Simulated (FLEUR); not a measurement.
## TaC: 5 runs along one coordinate

System: TaC (2 atoms in the cell).
Method: Kohn-Sham DFT of a periodic cell, PBEsol, all-electron, no spin polarisation (FLEUR MaX-R8.1 (later development tree)).

The 5 runs differ only in the geometry, by an even scaling of the cell at fixed fractional positions. The structure derives from an entry of the Crystallography Open Database.

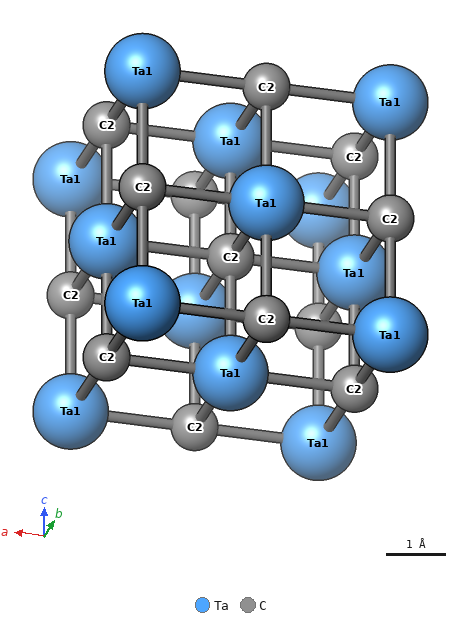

Figure 1. The structure of run 3 (ball-and-stick view of the cell 4 times as large as that of the calculation, set on its symmetry axes, seen at an oblique angle; atoms are numbered from 1 in the order of the input).

## Input of run 3
```
<?xml version="1.0" encoding="UTF-8" standalone="no"?>
<fleurInput fleurInputVersion="0.39">
   <comment>
      TaC                                                                                                 
   </comment>
   <calculationSetup>
      <cutoffs Kmax="5.0" Gmax="15.5" GmaxXC="15.5" numbands="0"/>
      <scfLoop itmax="60" minDistance="0.00001" maxIterBroyd="15" imix="Anderson" alpha="0.05" precondParam="0.0" spinf="2.0" sdNocoIR="T"/>
      <coreElectrons ctail="T" frcor="F" kcrel="0" coretail_lmax="0"/>
      <xcFunctional name="PBEs" relativisticCorrections="F"/>
      <magnetism jspins="1"/>
      <soc l_soc="F" theta="0.0" phi="0.0" spav="F"/>
      <expertModes spex="0" secvar="F"/>
      <geometryOptimization l_f="F" forcealpha="1.0" forcemix="BFGS" epsdisp="0.00001" epsforce="0.00001"/>
      <ldaU l_linMix="F" mixParam="0.05" spinf="1.0"/>
   </calculationSetup>
   <cell>
      <bzIntegration valenceElectrons="31.0" mode="hist" fermiSmearingEnergy="0.00183747">
         <kPointListSelection listName="default-1"/>
         <!-- k-points included here -->
         <xi:include xmlns:xi="http://www.w3.org/2001/XInclude" href="kpts.xml"> </xi:include>
      </bzIntegration>
      <!-- symmetry operations included here -->
      <xi:include xmlns:xi="http://www.w3.org/2001/XInclude" href="sym.xml"> </xi:include>
      <bulkLattice scale="1.0000000000">
         <bravaisMatrix>
            <row-1>    0.0000000000000000     4.2008611749857998     4.2008611749857998</row-1>
            <row-2>    4.2008611749857998     0.0000000000000000     4.2008611749857998</row-2>
            <row-3>    4.2008611749857998     4.2008611749857998     0.0000000000000000</row-3>
         </bravaisMatrix>
      </bulkLattice>
   </cell>
   <atomSpecies>
      <species name="Tantalum (Ta)" element="Ta" atomicNumber="73">
         <mtSphere radius="2.33" gridPoints="793" logIncrement="0.017"/>
         <atomicCutoffs lmax="10" lnonsphr="8"/>
         <electronConfig flipSpins="F">
            <coreConfig>(1s1/2) (2s1/2) (2p1/2) (2p3/2) (3s1/2) (3p1/2) (3p3/2) (4s1/2) (3d3/2) (3d5/2) (4p1/2) (4p3/2) (4d3/2) (4d5/2)</coreConfig>
            <valenceConfig>(5s1/2) (5p1/2) (5p3/2) (6s1/2) (4f5/2) (4f7/2) (5d3/2) (5d5/2)</valenceConfig>
            <stateOccupation state="(5d3/2)" spinUp="0.600000" spinDown="0.600000"/>
            <stateOccupation state="(5d5/2)" spinUp="0.900000" spinDown="0.900000"/>
         </electronConfig>
         <energyParameters s="6" p="6" d="5" f="4"/>
         <lo type="SCLO" l="0" n="5" eDeriv="0"/>
         <lo type="SCLO" l="1" n="5" eDeriv="0"/>
         <lo type="SCLO" l="2" n="5" eDeriv="2"/>
         <lo type="SCLO" l="3" n="4" eDeriv="2"/>
      </species>
      <species name="Carbon (C)" element="C" atomicNumber="6">
         <mtSphere radius="1.44" gridPoints="493" logIncrement="0.021"/>
         <atomicCutoffs lmax="8" lnonsphr="6"/>
         <electronConfig flipSpins="F">
            <coreConfig>(1s1/2)</coreConfig>
            <valenceConfig>(2s1/2) (2p1/2) (2p3/2)</valenceConfig>
            <stateOccupation state="(2p1/2)" spinUp="0.333333" spinDown="0.333333"/>
            <stateOccupation state="(2p3/2)" spinUp="0.666667" spinDown="0.666667"/>
         </electronConfig>
         <energyParameters s="2" p="2" d="3" f="4"/>
         <lo type="SCLO" l="0" n="2" eDeriv="2"/>
         <lo type="SCLO" l="1" n="2" eDeriv="2"/>
         <lo type="SCLO" l="2" n="3" eDeriv="2"/>
      </species>
   </atomSpecies>
   <atomGroups>
      <atomGroup species="Tantalum (Ta)">
         <relPos label="                   1">.0000000000 .0000000000 .0000000000</relPos>
         <force calculate="T" relaxXYZ="TTT"/>
      </atomGroup>
      <atomGroup species="Carbon (C)">
         <relPos label="                   2">1.000/2.000 1.000/2.000 1.000/2.000</relPos>
         <force calculate="T" relaxXYZ="TTT"/>
      </atomGroup>
   </atomGroups>
   <output dos="F" band="F" slice="F">
      <checks vchk="F" cdinf="F"/>
      <bandDOS minEnergy="-.5*Htr" maxEnergy="0.5*Htr" sigma="0.015" storeEVData="T"/>
      <vacuumDOS vacdos="F" integ="F" star="F" nstars="0" locx1="0.0" locy1="0.0" locx2="0.0" locy2="0.0" nstm="0" tworkf="0.0"/>
      <unfoldingBand unfoldBand="F" supercellX="1" supercellY="1" supercellZ="1"/>
      <plotting iplot="0" polar="F">
         <plot TwoD="T" vec1="  1.0  0.0  0.0" vec2="  0.0  1.0  0.0" vec3="  0.0  0.0  1.0" zero="  0.0  0.0  0.0" file="plot"/>
      </plotting>
      <chargeDensitySlicing numkpt="0" minEigenval="0.0" maxEigenval="0.0" nnne="0" pallst="F"/>
      <specialOutput eonly="F"/>
      <moessbauerParams electricFieldGradient="T" isomerShift="T" coreHyperfine="T" valenceHyperfine="T"/>
      <magneticCircularDichroism mcd="F" energyLo="-10.0" energyUp="0.0"/>
   </output>
  <!-- We include the file relax.xml here to enable relaxations (see documentation) -->
  <xi:include xmlns:xi="http://www.w3.org/2001/XInclude" href="relax.xml"> <xi:fallback/> </xi:include>
</fleurInput>
```

Command:
```bash
inpgen -f crystal.txt -profile fastHighL; fleur_MPI
```

Lattice vectors (Å) and fractional positions of run 3:
```
   0.000000    2.223000    2.223000
   2.223000    0.000000    2.223000
   2.223000    2.223000    0.000000
Ta  0.000000  0.000000  0.000000
C   0.500000  0.500000  0.500000
```

Run 4 has the same physical settings and fractional positions; its lattice vectors (Å) are:
```
   0.000000    2.252253    2.252253
   2.252253    0.000000    2.252253
   2.252253    2.252253    0.000000
```

## Results, with one run withheld

```tsv
run	volume per atom (Å³)	free energy per atom, from the lowest run given (meV)
1	10.326	39.35
2	10.546	15.28
3	10.985	0.00
4	11.425	?
5	11.645	43.98
```

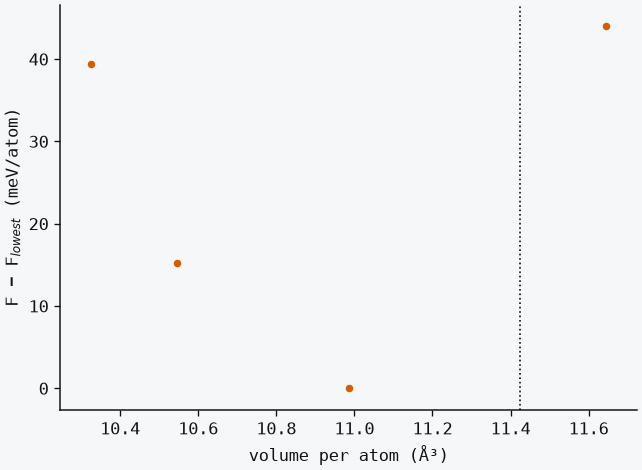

Figure 2. Free energy per atom of the runs given; the dotted line marks run 4.

What should run 4 give?

A quadratic polynomial in V^(−2/3) (the Birch–Murnaghan form), fitted to the 4 runs given, misses them by at most 0.03 meV per atom. With x = V^(−2/3) − 0.20396 Å⁻², it reads F = 0.33072 + 1233 x + 6.353e+05 x² (meV per atom). At run 4 it gives 21.51 meV per atom, and the run itself gives 21.60. The fit has its minimum at 10.934 Å³ per atom, where V d²F/dV² gives 341 GPa: the bulk modulus at this level, since symmetry fixes the shape and the positions.

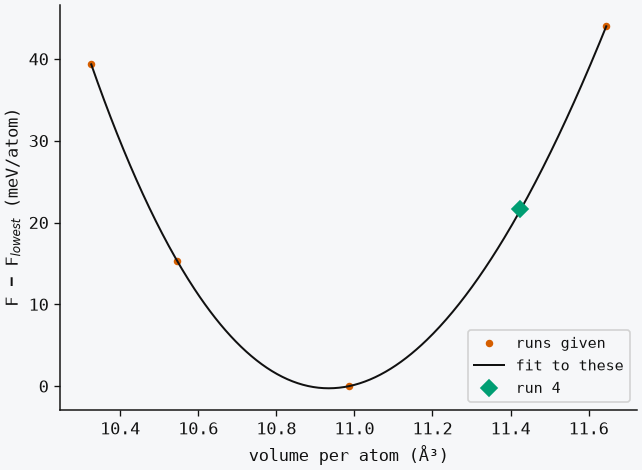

Figure 3. The fit and the withheld run.

## Output (run 4)
```
Welcome to FLEUR        (www.flapw.de)
      MaX-Release 8.1          (www.max-centre.eu)

 ========== k-point set info ==========
 Selected k-point list: default-1
 k-point list type: mesh
 10 x 10 x 10
 Number of k points: 47

 ------------Calculation Setup---------------------------
 Number of MPI-tasks      :            1
 Number of PE/node        :            1
 Number of OMP-threads    :            1
 Most efficient MPI parallelization for:
           1          47
 Additional eigenvalue parallelization possible
 Number of basis functions:          388
 Approximate size of matrices (H+S) per k-point:         0.002 GB
 --------------------------------------------------------

 Iteration:     1   Distance:      24.84997783 me/bohr^3

 Iteration:     2   Distance:      21.10902458 me/bohr^3

 Iteration:     3   Distance:       8.01613630 me/bohr^3

 Iteration:     4   Distance:       6.34300451 me/bohr^3

 Iteration:     5   Distance:       3.45466302 me/bohr^3

 Iteration:     6   Distance:       1.19143343 me/bohr^3

 Iteration:     7   Distance:       0.36124555 me/bohr^3

 Iteration:     8   Distance:       0.07758376 me/bohr^3

 Iteration:     9   Distance:       0.06387257 me/bohr^3

 Iteration:    10   Distance:       0.00818001 me/bohr^3

 Iteration:    11   Distance:       0.00501054 me/bohr^3

 Iteration:    12   Distance:       0.00076419 me/bohr^3

 Iteration:    13   Distance:       0.00006968 me/bohr^3

 Iteration:    14   Distance:       0.00004745 me/bohr^3

 Iteration:    15   Distance:       0.00000137 me/bohr^3

 ********************************************************************
 Run finished successfully
 Stop message:
   all done
 ********************************************************************
```

Notes: Spin–orbit coupling is left out, which matters for Ta.

Run times: 5 timed runs behind this (PBEsol equation of state; inputs of 2 atoms) took 34 to 39 s of wall time each (median 37 s), on one thread of Arm Neoverse V1. The hosts were shared with other jobs, which can slow a run.
